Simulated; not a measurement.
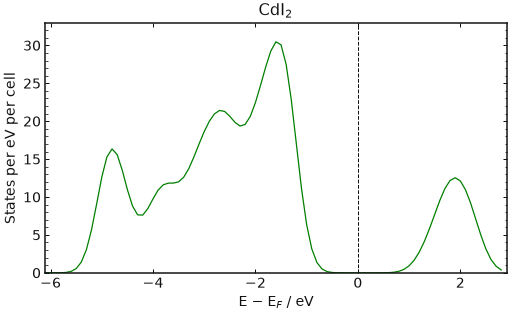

Density of states. Energies are counted from the Fermi level. The DOS curve is built from the levels of the k mesh with Gaussians 0.55 eV wide, which also blur the band edges; ripples of that width can come from the mesh.

Calculation on CdI₂, space group P-3m1 (No. 164), 18 atoms in the cell, relaxed with r2SCAN+rVV10; a = 4.248 Å, c = 41.327 Å (hexagonal axes).

Method: PBE, built-in PAW set, no spin polarisation, no spin-orbit coupling, 12×12×1 k mesh, 420 eV cutoff, Fermi-Dirac smearing of 0.02 eV.

Q: Metal or insulator, going by the density of states?

A: There is a gap; over the k points computed it is 2.27 eV (indirect; the smallest direct gap on the k mesh is 2.41 eV).

Q: Where is the tallest peak of the filled states in the window?

A: Within the window shown, the tallest peak of the filled states lies 0.5 eV under the valence-band top, at about 30 states per eV and cell.

Spin-orbit coupling is left out, which matters for I. LDA, GGA and most meta-GGA functionals understate gaps. The cell comes from a database of computed structures, and whether it is the stable form of this composition wasn't checked.

Cost: the PBE band structure behind this (18 atoms in its input) took 14 s (wall time) on one NVIDIA H100 GPU, with 2 threads of AMD EPYC 7R13 (Zen 3). The host was shared, and the program was a development build.
